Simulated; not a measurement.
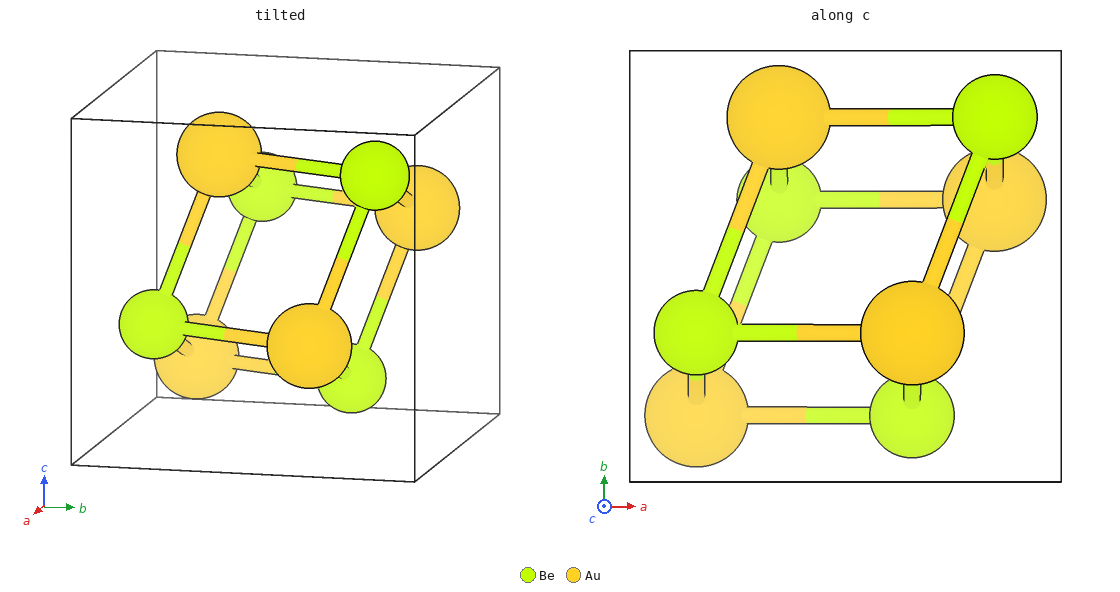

An orthographic ball-and-stick view of the structure, slightly off an axis and along the c axis. Lines trace the edges of the conventional unit cell. Cell: a = 4.71 Å, b = 4.71 Å, c = 4.71 Å, α = 90.00°, β = 90.00°, γ = 90.00°.

Starting structure: a structure as deposited in the Crystallography Open Database. Earlier steps of the study may have refined or changed the cell and positions. It went into a calculation with the program.

> State composition, symmetry and coordination.

Its composition is BeAu. Its lattice is primitive cubic, its space group P2_13 (No. 198). The cell has 8 atoms, namely 4 Be, 4 Au. Each Be atom has seven Au at about 2.5 Å around it. Au bonds to seven Be at about 2.5 Å. Not all metal-metal contacts are counted. The bonds build a three-dimensional framework.

Level of theory and settings: DFT PBEsol, scalar-relativistic, plane waves, PAW, 420 eV cutoff, k-grid 8×8×8, Gaussian smearing of 0.1 eV, no spin polarisation.

> Classify it as metallic or gapped, with the value.

A metal: bands cross the Fermi level.

> State the Bader charges by element.

Be +1.49 e; Au -1.49 e.

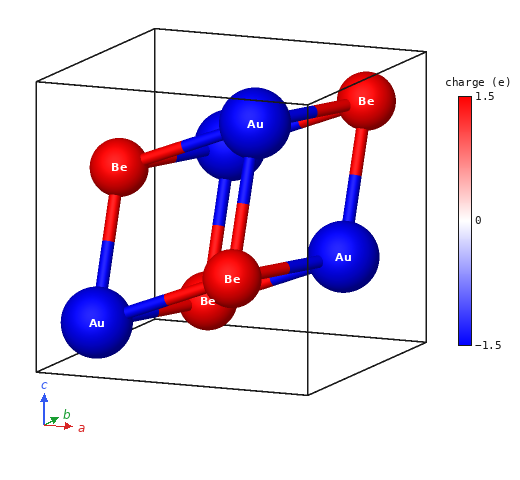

The atoms coloured by those charges. The run's cell of 8 atoms is drawn.

> Can this geometry be taken as optimised?

No. The largest force is 0.07 eV/Å, on Au. The pressure is -5.3 GPa, so the cell would contract.

The PBEsol single point behind this (8 atoms in its input) took 86 s of wall time on 2 threads of Arm Neoverse V2, with a peak memory of 0.71 GiB. Launch command: `dft run input.yaml --threads 2 --pin off --max-ram 5120MiB --backend cpu --events-out ev --progress --plain --runs-dir out`. The host was shared with other jobs. The program was a development build.
